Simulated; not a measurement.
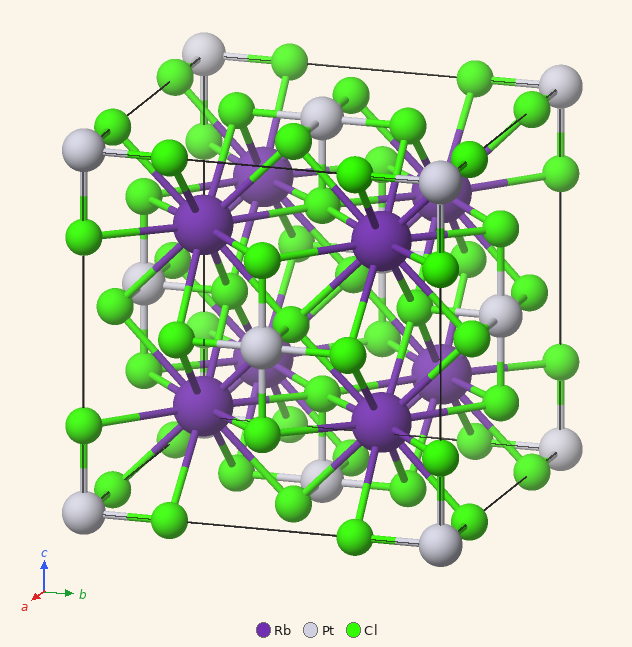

The figure gives a ball-and-stick picture of the atoms, viewed slightly off an axis. Lines trace the edges of the conventional unit cell. Cell: a = 9.85 Å, b = 9.85 Å, c = 9.85 Å, α = 90.00°, β = 90.00°, γ = 90.00°.

Where the cell comes from: a structure as deposited in the Crystallography Open Database, scaled to 99.0 % of the listed volume. No relaxation was applied. An electronic-structure calculation with the program was run on it.

**What can be read from this drawing?**

Composition: Rb2PtCl6. Its lattice is face-centred cubic, its space group Fm-3m (No. 225). Cell content 8 Rb, 4 Pt, 24 Cl; Z = 4. Rb is coordinated by twelve Cl in a cuboctahedral arrangement at about 3.5 Å. Pt is coordinated by six Cl in an octahedral arrangement at about 2.4 Å. The neighbours of Cl are four Rb and one Pt in a distorted square pyramidal arrangement (about 3.5 Å to Rb, 2.4 Å to Pt). With all bonds counted the structure is a three-dimensional framework. Leaving out the bonds to Rb, what remains is separate PtCl6 groups.

The numbers come from an electronic-structure code, DFT, PAW plane waves, PBE, using cutoff 420 eV, k-points about 0.22 Å⁻¹ apart, Fermi-Dirac smearing of 0.016 eV, no spin polarisation.

**Is the electronic structure metallic or gapped?**

A semiconductor at this level, with a gap of 1.70 eV on the k-mesh.

**How are the electrons shared out in a Bader analysis?**

Rb +0.86 e; Pt +0.96 e; Cl -0.45 e.

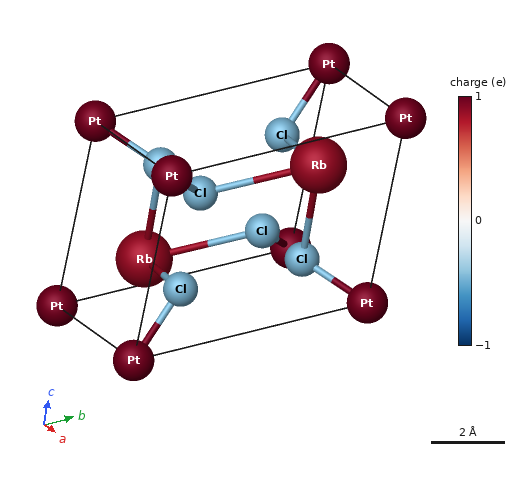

The atoms coloured by those charges. The run's cell of 9 atoms is drawn, so axes and origin can differ from the first picture.

**Is this an equilibrium geometry for the method given?**

No. The largest force is 0.31 eV/Å, on Cl. The pressure is 0.9 GPa, so the cell would expand.

The run behind this (9 atoms in its input) took 67 s of wall time on one thread (processor not recorded). The program was a development build.
